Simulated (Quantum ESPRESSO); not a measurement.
**A series of single points on TiClO**

System: TiClO (6 atoms in the cell).
Method: Kohn-Sham DFT of a periodic cell, LDA, GBRV 1.5 LDA, no spin polarisation (Quantum ESPRESSO 7.5).

The 7 runs differ only in the geometry, by an even scaling of the cell at fixed fractional positions. The structure derives from an entry of the Crystallography Open Database.

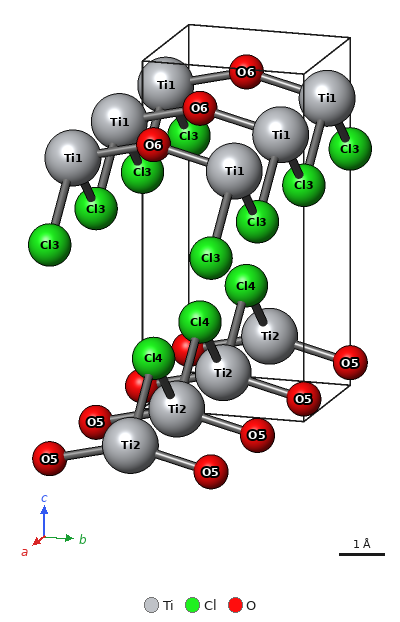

Figure 1. The structure of run 4 (ball-and-stick view of the cell of the calculation, repeated 3 × 1 × 1, seen slightly off an axis; atoms are numbered from 1 in the order of the input). An atom can appear more than once, as a periodic image.

## Input of run 4
```
&CONTROL
  calculation = 'scf'
  prefix = 'pwscf'
  outdir = './tmp'
  pseudo_dir = './pseudo'
  tprnfor = .true.
  tstress = .true.
  disk_io = 'nowf'
/
&SYSTEM
  ibrav = 0
  nat = 6
  ntyp = 3
  ecutwfc = 45
  ecutrho = 360
  nbnd = 34
  occupations = 'smearing'
  smearing = 'fd'
  degauss = 0.00367493
/
&ELECTRONS
  conv_thr = 1.2d-09
  electron_maxstep = 120
  mixing_beta = 0.5
/
ATOMIC_SPECIES
Ti    47.8670 ti_lda_v1.4.uspp.F.UPF
Cl    35.4500 cl_lda_v1.4.uspp.F.UPF
O     15.9990 o_lda_v1.2.uspp.F.UPF
CELL_PARAMETERS angstrom
   3.3800000000    0.0000000000    0.0000000000
   0.0000000000    3.7900000000    0.0000000000
   0.0000000000    0.0000000000    8.0300000000
ATOMIC_POSITIONS crystal
Ti     0.5000000000    0.0000000000    0.8780000000
Ti     0.0000000000    0.5000000000    0.1220000000
Cl     0.0000000000    0.0000000000    0.6800000000
Cl     0.5000000000    0.5000000000    0.3200000000
O      0.0000000000    0.0000000000    0.0650000000
O      0.5000000000    0.5000000000    0.9350000000
K_POINTS automatic
8 7 4 0 0 0
```

Command:
```bash
OMP_NUM_THREADS=1 mpirun -n 2 pw.x -nk 2 -in pw.in > pw.out
```

Run 5 differs from it as follows:
```diff
-   3.3800000000    0.0000000000    0.0000000000
-   0.0000000000    3.7900000000    0.0000000000
-   0.0000000000    0.0000000000    8.0300000000
+   3.4023847583    0.0000000000    0.0000000000
+   0.0000000000    3.8151000692    0.0000000000
+   0.0000000000    0.0000000000    8.0831803578
```

## Results, with one run withheld

| run | volume per atom (Å³) | free energy per atom, from the lowest run given (meV) | pressure (GPa) |
| --- | --- | --- | --- |
| 1 | 16.116 | 1.65 | 2.05 |
| 2 | 16.459 | 0.00 | −0.62 |
| 3 | 16.801 | 3.76 | −3.00 |
| 4 | 17.144 | 12.35 | −5.14 |
| 5 | 17.487 | ? | ? |
| 6 | 17.830 | 42.10 | −8.77 |
| 7 | 18.173 | 62.39 | −10.30 |

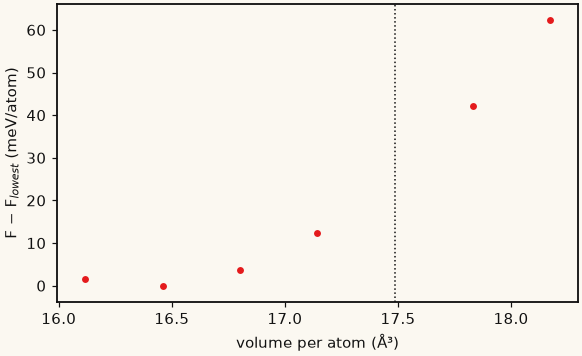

Figure 2. Free energy per atom of the runs given; the dotted line marks run 5.

Estimate the energy of run 5 from the others.

A cubic polynomial in V^(−2/3) (the Birch–Murnaghan form), fitted to the 6 runs given, misses them by at most 0.01 meV per atom. With x = V^(−2/3) − 0.15089 Å⁻², it reads F = 9.8609 − 4838.8 x + 5.8399e+05 x² + 6.1241e+05 x³ (meV per atom). At run 5 it gives 25.29 meV per atom, and the run itself gives 25.29. The slope of the fit gives a pressure −dF/dV of −6.98 GPa there, and the run prints −7.06 GPa. The two needn't agree exactly: the fit is approximate, and the printed stress carries an error of its own. The fit has its minimum at 16.386 Å³ per atom, where V d²F/dV² gives 124 GPa. Cell shape and fractional positions are held, so this is the stiffness under even scaling; the relaxed bulk modulus wasn't computed and can be far lower in a crystal of layers, chains or molecules like this one.

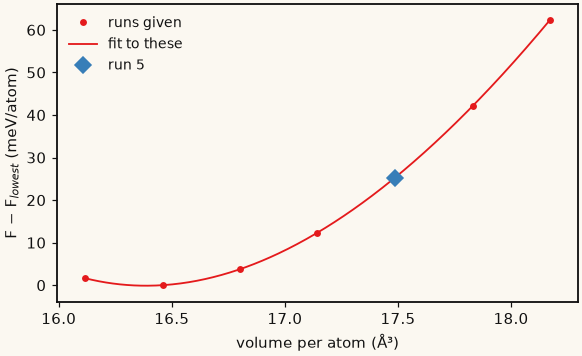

Figure 3. The fit and the withheld run.

## Some lines of the output (run 5)
```
[...]
     total energy              =    -370.06571111 Ry
     total energy              =    -370.33323015 Ry
     total energy              =    -370.34398910 Ry
     total energy              =    -370.34482914 Ry
     total energy              =    -370.34515318 Ry
     total energy              =    -370.34515729 Ry
     total energy              =    -370.34516414 Ry
     total energy              =    -370.34516474 Ry
     total energy              =    -370.34516482 Ry
     the Fermi energy is     7.6480 ev
!    total energy              =    -370.34516482 Ry
     The total energy is F=E-TS. E is the sum of the following terms:
     Computing stress (Cartesian axis) and pressure
          total   stress  (Ry/bohr**3)                   (kbar)     P=      -70.57
```

Notes on the run: negative rho.

Time and hardware: 7 timed runs behind this (LDA single point; inputs of 6 atoms) took 74 to 81 s of wall time each (median 77 s), on 2 MPI ranks of Arm Neoverse V2. The hosts were shared, so the times are rough.
